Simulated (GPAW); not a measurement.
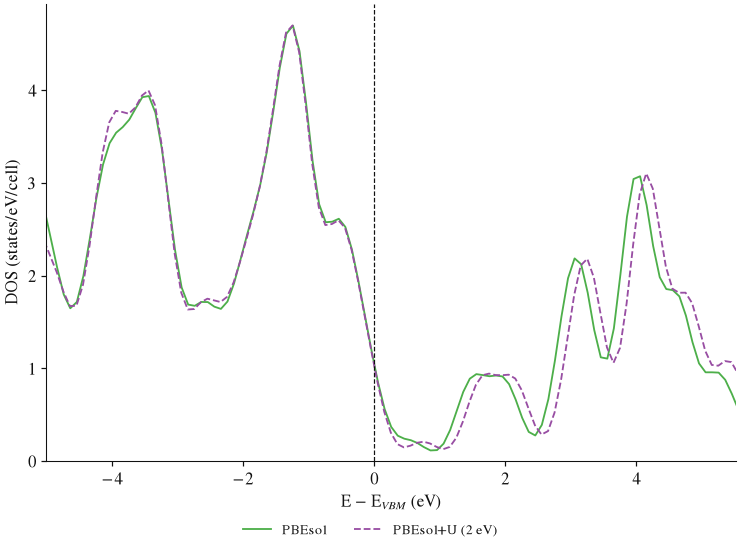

Total densities of states of WO3, space group Pm-3m, 4 atoms in the cell (cubic a = 3.806 Å), by two methods on the same cell. The DOS curves are built from the levels of the k mesh with Gaussians 0.55 eV wide, which also blur the band edges; ripples of that width can come from the mesh. Each is counted from its own valence-band top.

Question: What changes from one method to the other?

Answer: PBEsol gives a gap of 0.53 eV and PBEsol+U (2 eV) gives a gap of 0.72 eV.

Settings. PBEsol: PAW data sets generated in the run's folder for this functional, no spin polarisation, no spin-orbit coupling, 7×7×7 k mesh, 800 eV cutoff, Fermi-Dirac smearing of 0.05 eV (GPAW 26.7.0). PBEsol+U (2 eV): W d U = 2 eV, PAW data sets generated in the run's folder for this functional, no spin polarisation, no spin-orbit coupling, 7×7×7 k mesh, 800 eV cutoff, Fermi-Dirac smearing of 0.05 eV (GPAW 26.7.0).

Gaps are the smallest over all k points computed. Spin-orbit coupling is left out, which matters for W. The usual form of WO3 is monoclinic. LDA, GGA and most meta-GGA functionals understate gaps.

Wall time of the runs with 4 atoms in the input: PBEsol+U band structure, 64 s on one thread of Arm Neoverse V2; PBEsol band structure, 96 s on one thread of Arm Neoverse V1. This isn't a like-for-like benchmark. The hosts were shared with other jobs.
